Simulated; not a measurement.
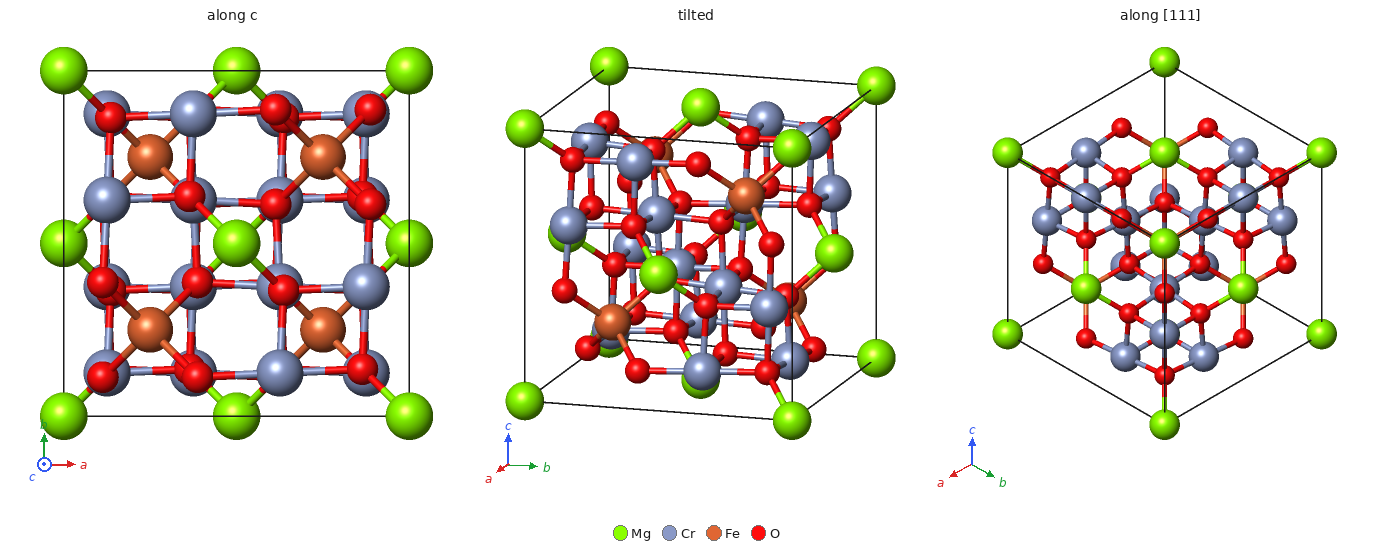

Drawn in the ball-and-stick manner and seen along the c axis, slightly off an axis and along [111]. The wireframe shows the conventional unit cell.

The composition is MgCr4FeO8.

### Which atoms are bonded to Cr?

Six O in a distorted octahedral arrangement. Not all metal-metal contacts are counted.

### In how many dimensions do the bonds extend?

The bonds build a three-dimensional framework.

The structure comes from a structure listed in the Materials Project. Earlier steps of the study may have refined or changed the cell and positions. It went into a calculation with the program.

At this level of theory the cell isn't at rest (stretched, at -11 GPa), so its distances can differ from those at equilibrium, the more so the softer the solid.

Time and hardware: the run behind this (14 atoms in its input) took 8.7 min of wall time on one thread of Arm Neoverse V2, with a peak memory of 1.4 GiB. The host was shared, and the program was a development build.
